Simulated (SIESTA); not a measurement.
## A series of single points on Zr3S2

System: Zr3S2 (5 atoms in the cell).
Method: Kohn-Sham DFT of a periodic cell, PBEsol, PseudoDojo 0.4 standard, converted to PSML, no spin polarisation (SIESTA 5.4.2).

The 7 runs differ only in the geometry, by an even scaling of the cell at fixed fractional positions. The structure derives from a Materials Project entry.

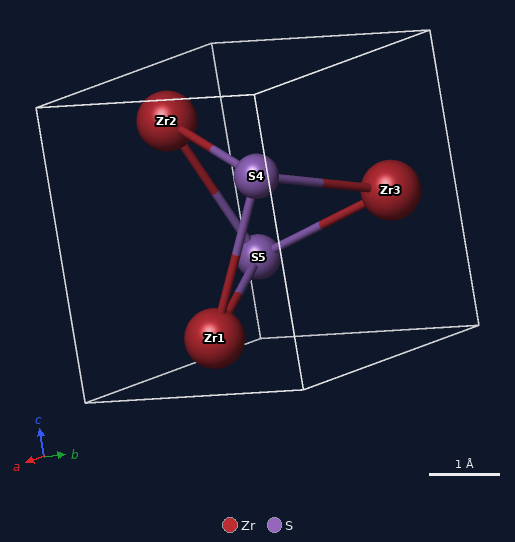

Figure 1. The structure of run 4 (ball-and-stick view of the cell of the calculation, seen at an oblique angle; atoms are numbered from 1 in the order of the input). An atom can appear more than once, as a periodic image.

**Input of run 4**
```
SystemName                      Zr3S2
SystemLabel                     Zr3S2
NumberOfSpecies                 2
NumberOfAtoms                   5
%block ChemicalSpeciesLabel
  1  40 Zr
  2  16 S
%endblock ChemicalSpeciesLabel

LatticeConstant                 1.0 Ang
%block LatticeVectors
     2.9025379727     1.6757810799     3.4877732718
    -2.9025379727     1.6757810799     3.4877732718
     0.0000000000    -3.3515621597     3.4877732718
%endblock LatticeVectors
AtomicCoordinatesFormat         Fractional
%block AtomicCoordinatesAndAtomicSpecies
     0.8387270000     0.5000000000     0.1612730000  1  Zr
     0.5000000000     0.1612730000     0.8387270000  1  Zr
     0.1612730000     0.8387270000     0.5000000000  1  Zr
     0.6650230000     0.6650230000     0.6650230000  2  S
     0.3349770000     0.3349770000     0.3349770000  2  S
%endblock AtomicCoordinatesAndAtomicSpecies

%block kgrid.MonkhorstPack
    6   0   0  0.0
    0   6   0  0.0
    0   0   6  0.0
%endblock kgrid.MonkhorstPack
XC.Functional                   GGA
XC.Authors                      PBEsol
PAO.BasisSize                   DZP
PAO.EnergyShift                 0.003 Ry
Mesh.Cutoff                     800 Ry
OccupationFunction              FD
ElectronicTemperature           0.05 eV
MaxSCFIterations                120
SCF.MustConverge                false
SCF.Mixer.Method                Pulay
SCF.Mixer.Weight                0.25
SCF.Mixer.History               8
SCF.DM.Tolerance                5.0e-05
SCF.H.Tolerance                 1.0e-03 eV
WriteForces                     true
Charge.Mulliken                 end
%block PAO.Basis
  Zr 5
  n=4 0 2
    3.497 0.000
  n=5 0 2
    8.986 0.000
  n=4 1 2
    4.065 0.000
  n=5 1 1
    8.986
  n=4 2 2
    7.326 0.000
%endblock PAO.Basis
```

Command:
```bash
siesta < Zr3S2.fdf > Zr3S2.out 2>&1
```

Lattice vectors (Å) and fractional positions of run 4:
```
   2.902538    1.675781    3.487773
  -2.902538    1.675781    3.487773
   0.000000   -3.351562    3.487773
Zr  0.838727  0.500000  0.161273
Zr  0.500000  0.161273  0.838727
Zr  0.161273  0.838727  0.500000
S   0.665023  0.665023  0.665023
S   0.334977  0.334977  0.334977
```

Run 6 differs from it as follows:
```diff
-     2.9025379727     1.6757810799     3.4877732718
-    -2.9025379727     1.6757810799     3.4877732718
-     0.0000000000    -3.3515621597     3.4877732718
+     2.9407336420     1.6978333598     3.5336702887
+    -2.9407336420     1.6978333598     3.5336702887
+     0.0000000000    -3.3956667196     3.5336702887
```

**Results, with one run withheld**

| run | volume per atom (Å³) | free energy per atom, from the lowest run given (meV) | pressure (GPa) |
| --- | --- | --- | --- |
| 1 | 19.136 | 7.93 | 4.50 |
| 2 | 19.543 | 0.37 | 1.51 |
| 3 | 19.950 | 0.00 | −1.17 |
| 4 | 20.358 | 6.07 | −3.56 |
| 5 | 20.765 | 17.92 | −5.72 |
| 6 | 21.172 | ? | ? |
| 7 | 21.579 | 56.62 | −9.38 |

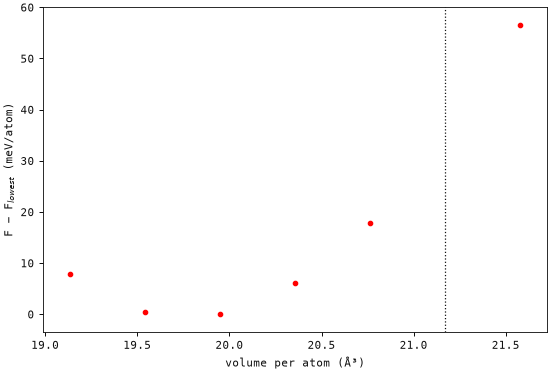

Figure 2. Free energy per atom of the runs given; the dotted line marks run 6.

What should run 6 give?

A cubic polynomial in V^(−2/3) (the Birch–Murnaghan form), fitted to the 6 runs given, misses them by at most 0.01 meV per atom. With x = V^(−2/3) − 0.13484 Å⁻², it reads F = 2.935 − 3710.4 x + 9.5175e+05 x² + 9.9807e+05 x³ (meV per atom). At run 6 it gives 34.94 meV per atom, and the run itself gives 34.95. The slope of the fit gives a pressure −dF/dV of −7.65 GPa there, and the run prints −7.64 GPa. The fit has its minimum at 19.767 Å³ per atom, where V d²F/dV² gives 129 GPa. Cell shape and fractional positions are held, so this is the stiffness under even scaling; the relaxed bulk modulus wasn't computed.

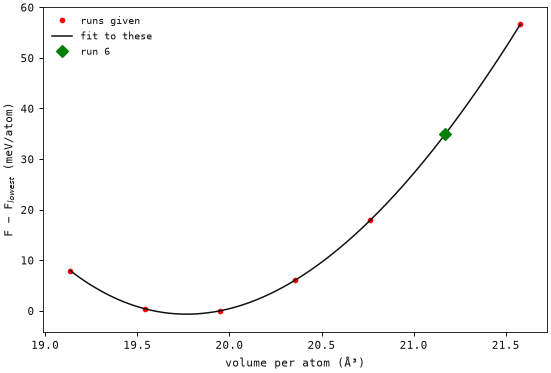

Figure 3. The fit and the withheld run.

**Some lines of the output (run 6)**
```
[...]
outcell: Cell volume (Ang**3)        :    105.8591
stepf: Fermi-Dirac step function
siesta: Etot    =     -4733.861508
siesta: FreeEng =     -4733.876604
        iscf     Eharris(eV)        E_KS(eV)     FreeEng(eV)     dDmax    Ef(eV) dHmax(eV)
siesta: E_KS(eV) =            -4734.5035
siesta: E_KS - E_eggbox =     -4734.5035
siesta: Etot    =     -4734.503461
siesta: FreeEng =     -4734.523302
siesta:         Fermi =      -5.427607
siesta: Cell volume =        105.859059 Ang**3
    Orbital volume contribution        =           6.609570 eV
```

Notes: Points of doubt noted for this run: mulliken charges mean little with such far-reaching orbitals. With a small basis of atomic orbitals these values can differ much from converged plane-wave results.

Run times: 7 timed runs behind this (PBEsol single point; inputs of 5 atoms) took 98 s to 2 min of wall time each (median 1.8 min), on one thread of Arm Neoverse V2. The hosts were shared, so the times are rough.
